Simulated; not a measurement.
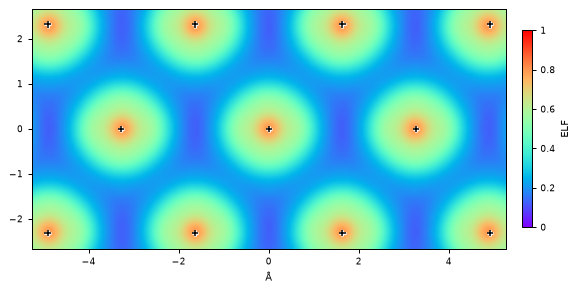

The ELF on a plane through atoms (crosses mark nuclei in the plane).

These are results of DFT r2SCAN, scalar-relativistic, plane waves, PAW, not measurements.

Candidates:
A. Au, a = 3.28 Å, b = 3.28 Å, c = 3.28 Å, α = 90.00°, β = 90.00°, γ = 90.00°. Space group Im-3m; a cell that goes back to a database of computed crystals (as listed there, or changed since), not necessarily the ambient phase; computed without spin polarisation.
B. Al$_{2}$O$_{3}$, a = 4.63 Å, b = 9.61 Å, c = 3.00 Å, α = 90.00°, β = 90.00°, γ = 90.00°. Space group Pnnm; a cell that goes back to a database of computed crystals (as listed there, or changed since), not necessarily the ambient phase.
C. ZrB$_{2}$, a = 3.17 Å, b = 3.17 Å, c = 3.54 Å, α = 90.00°, β = 90.00°, γ = 120.00°. Space group P6/mmm.

Which candidate gave the map?

Answer. Candidate A: Au on the (110) plane of the conventional cell, which holds Au. Au–Au (2.84 Å): the ELF is about 0.20 at the midpoint; no shared electron pair shows on this line.

Wall-clock times: r2SCAN single point (2 runs, 3 to 10 atoms), 9.2 to 51 s each on 1 to 2 threads of Arm Neoverse V2; r2SCAN cell relaxation, 40 s on one thread of Arm Neoverse V1. Each time covers all that its run computed. The hosts were shared with other jobs. The program was a development build.
